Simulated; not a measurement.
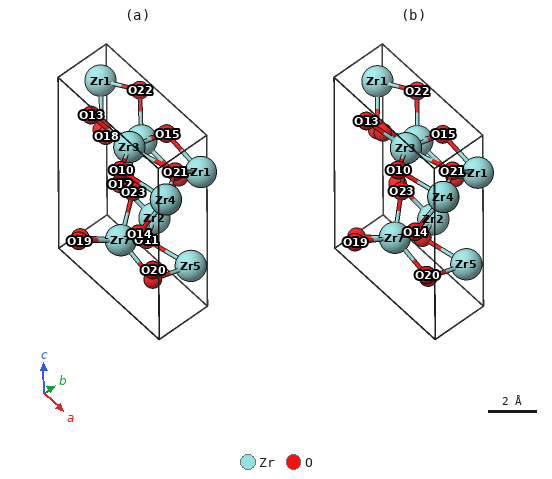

The structure of a defect cell of composition Zr$_{7}$O$_{16}$ (cell charge −4) before (left) and after (right) a relaxation, at one scale.

Style: ball-and-stick. Shown: the cell of the calculation (origin shifted), slightly off an axis.

Atoms near the defect were shaken at random by about 0.03 Å in each direction, so part of the fall in energy undoes that.

Level of theory: DFT PBEsol, scalar-relativistic, plane waves, PAW. Set-up: plane-wave cutoff 420 eV; k-point mesh 2 × 2 × 2; occupations gaussian; smearing width 0.02 eV; mesh shifted by (0.5, 0.5, 0.5); collinear spin; atoms relaxed in a fixed cell; force threshold 0.03 eV/Å; at most 40 steps.

Q: What changed between the two?

A: The energy falls by 1.480 eV per cell of the calculation in 4 geometry steps. The largest force component goes from 2.8 to 0.03 eV/Å. An O atom moves most: 0.31 Å along [−3 −2 −1]. Largest moves by element: O 0.31 Å, Zr 0.15 Å. The cell doesn't change. Some distances before and after: O–Zr 2.288 → 2.551 Å, Zr–Zr 3.608 → 3.418 Å, Zr–Zr 3.475 → 3.652 Å, O–Zr 2.224 → 2.077 Å. Among the angles between lasting bonds that change: Zr–O–Zr 105.7° → 90.9°, Zr–O–Zr 136.5° → 145.0°, Zr–O–Zr 136.8° → 129.0°. The program noted that the starting moments weren't kept.

Limits of the set-up: the periodic images lie only 6.7 Å apart, so the values are limited by the cell's size; the cell is charged, on a uniform background, and energies carry no finite-size correction.

Time and hardware: the PBEsol relaxation behind this (23 atoms in its input) took 38 s on 8 threads of Arm Neoverse V1, with a peak memory of 1.4 GiB. Command: `dft run input.yaml --threads 8 --pin off --max-ram 16384MiB --backend cpu --events-out ev --progress --plain --runs-dir out`. The host was shared with other jobs. The program was a development build.
